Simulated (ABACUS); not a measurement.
# Electronic-structure run, with input and output: Cu

System: Cu (Fm-3m, 1 atom in the cell).
Method: Kohn-Sham DFT of a periodic cell, HLE16, SSSP 1.3 efficiency PBE (ABACUS 3.10.1).

The structure derives from an entry of the Crystallography Open Database.

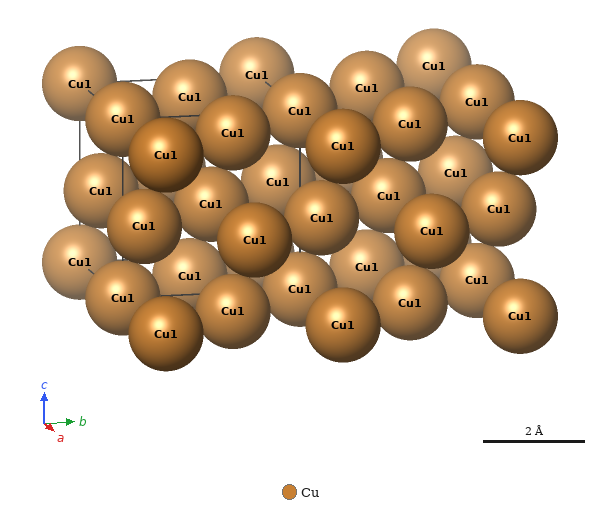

Fig. 1: The structure (spheres-only view of the cell 4 times as large as that of the calculation, set on its symmetry axes, repeated 2 × 2 × 1, seen slightly off an axis; atoms are numbered from 1 in the order of the input).

**Input**
```python
"""ABACUS run from a structure file: ASE reads it, the script writes STRU, KPT and INPUT."""
import re
import subprocess
import spglib
from ase import Atoms
from ase.io import read
from ase.units import Bohr

atoms = read("Cu.cif")
cell, frac, numbers = spglib.standardize_cell((atoms.cell[:], atoms.get_scaled_positions(), atoms.numbers), to_primitive=True, symprec=1e-4)
atoms = Atoms(numbers=numbers, cell=cell, scaled_positions=frac, pbc=True)  # the primitive cell
atoms = atoms[(-atoms.numbers).argsort(kind="stable")]  # ABACUS lists atoms element by element
pseudo = {'Cu': 'Cu.paw.z_11.ld1.psl.v1.0.0-low.upf'}
orbital = {}
magmoms = None
kmesh = [10, 10, 10]
params = {
    'suffix': 'Cu',
    'calculation': 'scf',
    'basis_type': 'pw',
    'pseudo_dir': './',
    'symmetry': 1,
    'dft_functional': 'GGA_XC_HLE16',
    'ecutwfc': 55,
    'pseudo_rcut': 10,
    'nspin': 1,
    'nbands': 16,
    'ks_solver': 'dav',
    'smearing_method': 'fd',
    'smearing_sigma': 0.00367493,
    'scf_thr': 1e-08,
    'scf_nmax': 100,
    'mixing_type': 'broyden',
    'mixing_beta': 0.7,
    'cal_force': 1,
    'cal_stress': 1,
    'ecutrho': 440,
    'out_chg': 1,
    'out_pot': 2,
    'out_elf': 0,
    'kpar': 4,
}

symbols = atoms.get_chemical_symbols()
elements = list(dict.fromkeys(symbols))
lines = ["ATOMIC_SPECIES"] + [f"{e} {atoms.get_masses()[symbols.index(e)]:.4f} {pseudo[e]}" for e in elements]
if orbital:
    lines += ["", "NUMERICAL_ORBITAL"] + [orbital[e] for e in elements]
lines += ["", "LATTICE_CONSTANT", f"{1 / Bohr:.10f}", "", "LATTICE_VECTORS"]
lines += [" ".join(f"{x:.10f}" for x in v) for v in atoms.cell]
lines += ["", "ATOMIC_POSITIONS", "Direct"]
for e in elements:
    lines += ["", e, "0.0", str(symbols.count(e))]
    for i, p in enumerate(atoms.get_scaled_positions(wrap=False)):
        if symbols[i] == e:
            mag = "" if magmoms is None else " mag " + " ".join(str(x) for x in (magmoms[i] if isinstance(magmoms[i], list) else [magmoms[i]]))
            lines.append(" ".join(f"{x:.10f}" for x in p) + " 1 1 1" + mag)
open("STRU", "w").write("\n".join(lines) + "\n")
open("KPT", "w").write("K_POINTS\n0\nGamma\n%d %d %d 0 0 0\n" % tuple(kmesh))
open("INPUT", "w").write("INPUT_PARAMETERS\n" + "".join(f"{k:<20s}{v}\n" for k, v in params.items()))

done = subprocess.run(['mpirun', '-np', '4', 'abacus'])
if done.returncode:
    raise SystemExit(done.returncode)
log = open("OUT.Cu/running_scf.log").read()
print("final energy (eV):", re.findall(r"FINAL_ETOT_IS (\S+)", log))
```

**File Cu.cif**
```
data_Cu
_cell_length_a 3.61500000
_cell_length_b 3.61500000
_cell_length_c 3.61500000
_cell_angle_alpha 90.00000000
_cell_angle_beta 90.00000000
_cell_angle_gamma 90.00000000
_space_group_name_H-M_alt 'Fm-3m'
_space_group_name_Hall '-F 4 2 3'
_space_group_IT_number 225
loop_
_space_group_symop_operation_xyz
'x,y,z'
'-x,-y,-z'
'-y,x,z'
'y,-x,-z'
'-x,-y,z'
'x,y,-z'
'y,-x,z'
'-y,x,-z'
'x,-y,-z'
'-x,y,z'
'-y,-x,-z'
'y,x,z'
'-x,y,-z'
'x,-y,z'
'y,x,-z'
'-y,-x,z'
'z,x,y'
'-z,-x,-y'
'z,-y,x'
'-z,y,-x'
'z,-x,-y'
'-z,x,y'
'z,y,-x'
'-z,-y,x'
'-z,x,-y'
'z,-x,y'
'-z,-y,-x'
'z,y,x'
'-z,-x,y'
'z,x,-y'
'-z,y,x'
'z,-y,-x'
'y,z,x'
'-y,-z,-x'
'x,z,-y'
'-x,-z,y'
'-y,z,-x'
'y,-z,x'
'-x,z,y'
'x,-z,-y'
'-y,-z,x'
'y,z,-x'
'-x,-z,-y'
'x,z,y'
'y,-z,-x'
'-y,z,x'
'x,-z,y'
'-x,z,-y'
'x,y+1/2,z+1/2'
'-x,-y+1/2,-z+1/2'
'-y,x+1/2,z+1/2'
'y,-x+1/2,-z+1/2'
'-x,-y+1/2,z+1/2'
'x,y+1/2,-z+1/2'
'y,-x+1/2,z+1/2'
'-y,x+1/2,-z+1/2'
'x,-y+1/2,-z+1/2'
'-x,y+1/2,z+1/2'
'-y,-x+1/2,-z+1/2'
'y,x+1/2,z+1/2'
'-x,y+1/2,-z+1/2'
'x,-y+1/2,z+1/2'
'y,x+1/2,-z+1/2'
'-y,-x+1/2,z+1/2'
'z,x+1/2,y+1/2'
'-z,-x+1/2,-y+1/2'
'z,-y+1/2,x+1/2'
'-z,y+1/2,-x+1/2'
'z,-x+1/2,-y+1/2'
'-z,x+1/2,y+1/2'
'z,y+1/2,-x+1/2'
'-z,-y+1/2,x+1/2'
'-z,x+1/2,-y+1/2'
'z,-x+1/2,y+1/2'
'-z,-y+1/2,-x+1/2'
'z,y+1/2,x+1/2'
'-z,-x+1/2,y+1/2'
'z,x+1/2,-y+1/2'
'-z,y+1/2,x+1/2'
'z,-y+1/2,-x+1/2'
'y,z+1/2,x+1/2'
'-y,-z+1/2,-x+1/2'
'x,z+1/2,-y+1/2'
'-x,-z+1/2,y+1/2'
'-y,z+1/2,-x+1/2'
'y,-z+1/2,x+1/2'
'-x,z+1/2,y+1/2'
'x,-z+1/2,-y+1/2'
'-y,-z+1/2,x+1/2'
'y,z+1/2,-x+1/2'
'-x,-z+1/2,-y+1/2'
'x,z+1/2,y+1/2'
'y,-z+1/2,-x+1/2'
'-y,z+1/2,x+1/2'
'x,-z+1/2,y+1/2'
'-x,z+1/2,-y+1/2'
'x+1/2,y,z+1/2'
'-x+1/2,-y,-z+1/2'
'-y+1/2,x,z+1/2'
'y+1/2,-x,-z+1/2'
'-x+1/2,-y,z+1/2'
'x+1/2,y,-z+1/2'
'y+1/2,-x,z+1/2'
'-y+1/2,x,-z+1/2'
'x+1/2,-y,-z+1/2'
'-x+1/2,y,z+1/2'
'-y+1/2,-x,-z+1/2'
'y+1/2,x,z+1/2'
'-x+1/2,y,-z+1/2'
'x+1/2,-y,z+1/2'
'y+1/2,x,-z+1/2'
'-y+1/2,-x,z+1/2'
'z+1/2,x,y+1/2'
'-z+1/2,-x,-y+1/2'
'z+1/2,-y,x+1/2'
'-z+1/2,y,-x+1/2'
'z+1/2,-x,-y+1/2'
'-z+1/2,x,y+1/2'
'z+1/2,y,-x+1/2'
'-z+1/2,-y,x+1/2'
'-z+1/2,x,-y+1/2'
'z+1/2,-x,y+1/2'
'-z+1/2,-y,-x+1/2'
'z+1/2,y,x+1/2'
'-z+1/2,-x,y+1/2'
'z+1/2,x,-y+1/2'
'-z+1/2,y,x+1/2'
'z+1/2,-y,-x+1/2'
'y+1/2,z,x+1/2'
'-y+1/2,-z,-x+1/2'
'x+1/2,z,-y+1/2'
'-x+1/2,-z,y+1/2'
'-y+1/2,z,-x+1/2'
'y+1/2,-z,x+1/2'
'-x+1/2,z,y+1/2'
'x+1/2,-z,-y+1/2'
'-y+1/2,-z,x+1/2'
'y+1/2,z,-x+1/2'
'-x+1/2,-z,-y+1/2'
'x+1/2,z,y+1/2'
'y+1/2,-z,-x+1/2'
'-y+1/2,z,x+1/2'
'x+1/2,-z,y+1/2'
'-x+1/2,z,-y+1/2'
'x+1/2,y+1/2,z'
'-x+1/2,-y+1/2,-z'
'-y+1/2,x+1/2,z'
'y+1/2,-x+1/2,-z'
'-x+1/2,-y+1/2,z'
'x+1/2,y+1/2,-z'
'y+1/2,-x+1/2,z'
'-y+1/2,x+1/2,-z'
'x+1/2,-y+1/2,-z'
'-x+1/2,y+1/2,z'
'-y+1/2,-x+1/2,-z'
'y+1/2,x+1/2,z'
'-x+1/2,y+1/2,-z'
'x+1/2,-y+1/2,z'
'y+1/2,x+1/2,-z'
'-y+1/2,-x+1/2,z'
'z+1/2,x+1/2,y'
'-z+1/2,-x+1/2,-y'
'z+1/2,-y+1/2,x'
'-z+1/2,y+1/2,-x'
'z+1/2,-x+1/2,-y'
'-z+1/2,x+1/2,y'
'z+1/2,y+1/2,-x'
'-z+1/2,-y+1/2,x'
'-z+1/2,x+1/2,-y'
'z+1/2,-x+1/2,y'
'-z+1/2,-y+1/2,-x'
'z+1/2,y+1/2,x'
'-z+1/2,-x+1/2,y'
'z+1/2,x+1/2,-y'
'-z+1/2,y+1/2,x'
'z+1/2,-y+1/2,-x'
'y+1/2,z+1/2,x'
'-y+1/2,-z+1/2,-x'
'x+1/2,z+1/2,-y'
'-x+1/2,-z+1/2,y'
'-y+1/2,z+1/2,-x'
'y+1/2,-z+1/2,x'
'-x+1/2,z+1/2,y'
'x+1/2,-z+1/2,-y'
'-y+1/2,-z+1/2,x'
'y+1/2,z+1/2,-x'
'-x+1/2,-z+1/2,-y'
'x+1/2,z+1/2,y'
'y+1/2,-z+1/2,-x'
'-y+1/2,z+1/2,x'
'x+1/2,-z+1/2,y'
'-x+1/2,z+1/2,-y'
loop_
_atom_site_label
_atom_site_type_symbol
_atom_site_symmetry_multiplicity
_atom_site_Wyckoff_symbol
_atom_site_fract_x
_atom_site_fract_y
_atom_site_fract_z
_atom_site_occupancy
Cu1 Cu 4 a 0.0000000000 0.0000000000 0.0000000000 1
```

**File INPUT**
```
INPUT_PARAMETERS
suffix              Cu
calculation         scf
basis_type          pw
pseudo_dir          ./
symmetry            1
dft_functional      GGA_XC_HLE16
ecutwfc             55
pseudo_rcut         10
nspin               1
nbands              16
ks_solver           dav
smearing_method     fd
smearing_sigma      0.00367493
scf_thr             1e-08
scf_nmax            100
mixing_type         broyden
mixing_beta         0.7
cal_force           1
cal_stress          1
ecutrho             440
out_chg             1
out_pot             2
out_elf             0
kpar                4
```

**File STRU**
```
ATOMIC_SPECIES
Cu 63.5460 Cu.paw.z_11.ld1.psl.v1.0.0-low.upf

LATTICE_CONSTANT
1.8897261258

LATTICE_VECTORS
0.0000000000 1.8075000000 1.8075000000
1.8075000000 0.0000000000 1.8075000000
1.8075000000 1.8075000000 0.0000000000

ATOMIC_POSITIONS
Direct

Cu
0.0
1
0.0000000000 0.0000000000 -0.0000000000 1 1 1
```

**File KPT**
```
K_POINTS
0
Gamma
10 10 10 0 0 0
```

Run on 4 threads of Intel Xeon (Sapphire Rapids), 16 GiB of memory available, shared host.

Command:
```bash
OMP_NUM_THREADS=1 python run_abacus.py > log
```

**The program's output**
```
ABACUS v3.10.1

               Atomic-orbital Based Ab-initio Computation at UStc

 ------------------------------------------------------------------------------------

 READING GENERAL INFORMATION
                           global_out_dir = OUT.Cu/
                           global_in_card = INPUT
                               pseudo_dir = ./
                              orbital_dir =
                                    DSIZE = 4
                                    GSIZE = 1

 READING UNITCELL INFORMATION
                                    ntype = 1
                  lattice constant (Bohr) = 1.88973
              lattice constant (Angstrom) = 1

 READING ATOM TYPE 1
                               atom label = Cu
                      L=0, number of zeta = 1
                      L=1, number of zeta = 1
                      L=2, number of zeta = 1
             number of atom for this type = 1

                        TOTAL ATOM NUMBER = 1
DIRECT COORDINATES
    atom                   x                   y                   z     mag                  vx                  vy                  vz
taud_Cu1            0.0000000000        0.0000000000        0.0000000000  0.0000        0.0000000000        0.0000000000        0.0000000000

                          Volume (Bohr^3) = 79.7006
                             Volume (A^3) = 11.8104

 Lattice vectors: (Cartesian coordinate: in unit of a_0)
                   +0             +1.8075             +1.8075
              +1.8075                  +0             +1.8075
              +1.8075             +1.8075                  +0
 Reciprocal vectors: (Cartesian coordinate: in unit of 2 pi/a_0)
            -0.276625           +0.276625           +0.276625
            +0.276625           -0.276625           +0.276625
            +0.276625           +0.276625           -0.276625
 The esolver type has been set to : ksdft_pw

 !!!!!!!!!!!!!!!!!!!!!!!!!!!!!!!!!!!!!!!!!!!!!!!!!!!!!!!!!
                         NOTICE
 !!!!!!!!!!!!!!!!!!!!!!!!!!!!!!!!!!!!!!!!!!!!!!!!!!!!!!!!!

 Pseudopotential data do not match.
 CHECK IN FILE : OUT.Cu/warning.log

 !!!!!!!!!!!!!!!!!!!!!!!!!!!!!!!!!!!!!!!!!!!!!!!!!!!!!!!!!
                         NOTICE
 !!!!!!!!!!!!!!!!!!!!!!!!!!!!!!!!!!!!!!!!!!!!!!!!!!!!!!!!!
 Check in file : OUT.Cu/warning.log
```

**File warning.log**
```
UnitCell::read_cell_pseudopots  warning : Pseudopotential data do not match.
```

**Outcome**

| quantity | value |
| --- | --- |
| outcome | refused by the program |
| space group (tolerance 0.01 Å) | Fm-3m (225) |
| electrons treated | 11 |

**Diagnosis**

The program refused the input: “Pseudopotential data do not match.”

Run time: the HLE16 band structure behind this lasted 0.69 s of wall time on 4 MPI ranks of Intel Xeon Platinum 8488C (Sapphire Rapids). The machine was shared, so the time is rough.
